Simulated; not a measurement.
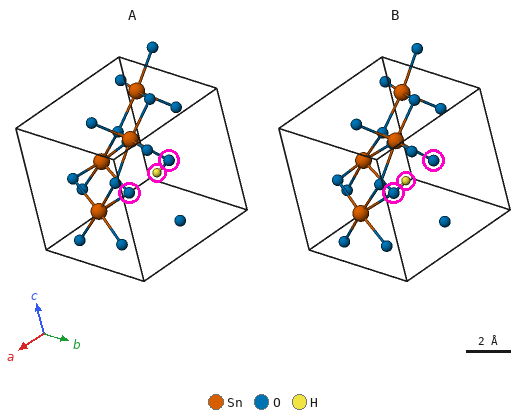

The two relaxed end points of a path for a defect cell of composition Sn4HO8 (cell charge +1) (13 atoms in the cell). Style: ball-and-stick. Shown: the simulation cell (origin moved), from a free direction. The atoms that move most are ringed. Bonds to atoms that aren't drawn are left out.

These are results of DFT PBE, scalar-relativistic, plane waves, PAW, not measurements.

Input file:
```yaml
crystal:
  lattice:
    - [0.0, 4.8271903386, -3.2381522514]
    - [0.0, -4.8271903386, -3.2381522514]
    - [-4.8271903386, 0.0, 3.2381522514]
  atoms:
    - { symbol: Sn, position: [0.2751548133, 0.757109513, 0.5345093438] }
    - { symbol: Sn, position: [0.7415291684, 0.2437246534, 0.4874851056] }
    - { symbol: Sn, position: [0.0036206229, 0.009271364, 0.9999774647] }
    - { symbol: Sn, position: [0.4884977306, 0.4941168242, 1.0000225353] }
    - { symbol: O, position: [0.5739220917, 0.772523871, 0.8487069114] }
    - { symbol: O, position: [0.0489706701, 0.2907609955, 0.8419354014] }
    - { symbol: O, position: [0.9579486477, 0.7013976052, 0.1615113609] }
    - { symbol: O, position: [0.4398028537, 0.2301138496, 0.172192663] }
    - { symbol: O, position: [0.4829378519, 0.1929792352, 0.680841999] }
    - { symbol: O, position: [-0.0144581951, 0.6956539051, 0.680751152] }
    - { symbol: O, position: [0.5266820955, 0.8058738437, 0.3359433393] }
    - { symbol: O, position: [0.0277952081, 0.3070207648, 0.3358979023] }
    - { symbol: H, position: [-0.0251643505, 0.5551621097, 0.032112023] }
total_charge: 1
basis:
  ecutwfc: 420
  xc_grid: 2
kpoints:
  mp_grid: { grid: [3, 3, 3], shift: [0.0, 0.0, 0.0] }
hamiltonian:
  xc: pbe
scf:
  occupations: { method: gaussian, width: 0.02 }
output:
  forces: true
neb:
  images: 3
  f_tol: 0.05
  max_iterations: 70
  order_check: false
  final_atoms:
    - { symbol: Sn, position: [0.2584708316, 0.7562753466, 0.5125148944] }
    - { symbol: Sn, position: [0.7248451867, 0.242890487, 0.4654906562] }
    - { symbol: Sn, position: [-0.0036206229, -0.009271364, 1.0000225353] }
    - { symbol: Sn, position: [0.5115022694, 0.5058831758, 0.9999774647] }
    - { symbol: O, position: [0.5601971463, 0.7698861504, 0.827807337] }
    - { symbol: O, position: [0.0420513523, 0.2986023948, 0.8384886391] }
    - { symbol: O, position: [0.9510293299, 0.7092390045, 0.1580645986] }
    - { symbol: O, position: [0.4260779083, 0.227476129, 0.1512930886] }
    - { symbol: O, position: [0.4733179045, 0.1941261563, 0.6640566607] }
    - { symbol: O, position: [-0.0277952081, 0.6929792352, 0.6641020977] }
    - { symbol: O, position: [0.5170621481, 0.8070207648, 0.319158001] }
    - { symbol: O, position: [0.0144581951, 0.3043460949, 0.319248848] }
    - { symbol: H, position: [0.0251643505, 0.4448378903, -0.032112023] }
```

Command:
```bash
dft run input.yaml --threads 4 --pin off --max-ram 10240MiB --backend cpu --events-out ev --progress --plain --runs-dir out
```

### What barrier does the band find between them, and by what path?

The barrier is about 0.235 eV in both directions, with image 2 at the top; the ends have the same energy. The H atom travels furthest, 0.84 Å from end to end, along [1 −2 −1], on a straight line. At the highest image its nearest neighbour (O) is 1.26 Å away, against 1.01 Å at the start, and the surrounding atoms stand up to 0.18 Å off the mean of their end positions. Breaking: H–O (1.01 → 1.87 Å). Forming: H–O (1.87 → 1.01 Å). The band converged in 6 iterations, with a climbing image at the top.

Energies of the converged images:

| image | path (Å) | E (eV) |
| --- | --- | --- |
| 0 | 0.00 | 0.000 |
| 1 | 0.28 | 0.064 |
| 2 | 0.55 | 0.235 |
| 3 | 0.83 | 0.064 |
| 4 | 1.10 | 0.000 |

The geometry at the top of the path:

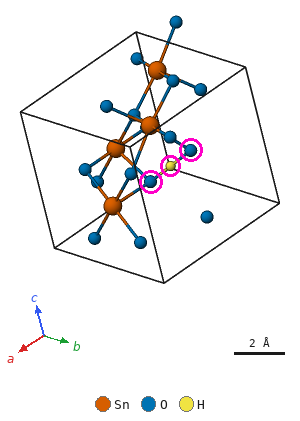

Limits of the set-up: the periodic images lie only 5.8 Å apart, so the values are limited by the cell's size; the cell is charged, on a uniform background, and energies carry no finite-size correction.

Cost: a run of the PBE path search behind this (13 atoms in its input) took 43 s (wall time) on 4 threads of Intel Xeon 6975P-C (Granite Rapids), with a peak memory of 0.99 GiB. The host was shared with other jobs. The program was a development build.
